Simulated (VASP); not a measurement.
The cell of GaAgS$_{2}$ in space group I-42d. Source of the atomic positions: an entry of the Crystallography Open Database, as set up for an electronic-structure calculation.

```xyz
16
Lattice="5.7540 0.0000 0.0000 0.0000 5.7540 0.0000 0.0000 0.0000 10.2950" Properties=species:S:1:pos:R:3 pbc="T T T"
Ag    0.0000    2.8770    2.5737
Ag    0.0000    0.0000    0.0000
Ga    2.8770    0.0000    2.5737
Ga    2.8770    2.8770    0.0000
S     1.4385    4.6262    3.8606
S     4.0048    4.3155    1.2869
S     4.3155    1.1278    3.8606
S     1.7492    1.4385    1.2869
Ag    2.8770    0.0000    7.7212
Ag    2.8770    2.8770    5.1475
Ga    0.0000    2.8770    7.7212
Ga    0.0000    0.0000    5.1475
S     4.3155    1.7492    9.0081
S     1.1278    1.4385    6.4344
S     1.4385    4.0048    9.0081
S     4.6262    4.3155    6.4344
```

At each point the valence sum V of an Ag+ ion is computed from the anions within 5 Å (s = exp((R0 − d)/b), R0 fitted to published crystal structures with b = 0.37 Å; R0: Ag+–S 2.110 Å). Points too close to the other cations are excluded (2.2 Å from Ga). The other Ag+ ions are ignored. This is an empirical screen for pathways, not an energy calculation.

Question: Along which directions could Ag+ move by this screen (counting the regions that come within 0.6 Å of a Ag site)?

Answer: From a mismatch of about 0.25 v.u. the regions form a three-dimensional network. These are grid estimates, good to about 0.1 v.u.

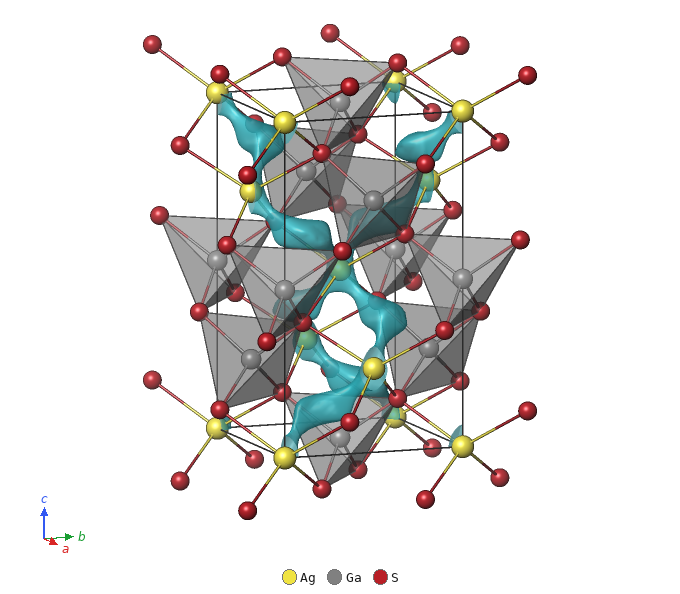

Bond-valence mismatch map for Ag+ in GaAgS$_{2}$ in space group I-42d: the teal surface encloses the points where |V − 1| < 0.3 v.u. (1×1×1 cells, view slightly off an axis). Pale faces close the region where the drawn box cuts it. At this level they form a three-dimensional network.

Question: What is the valence sum at the Ag sites themselves?

Answer: 1.07 v.u., against the formal 1.

Run time: the PBE single point behind this (8 atoms in its input) needed 5 min on one MPI rank of Intel Xeon 6975P-C (Granite Rapids). Command: `mpirun -np 1 vasp_std > vasp.out`. The host was shared with other jobs.
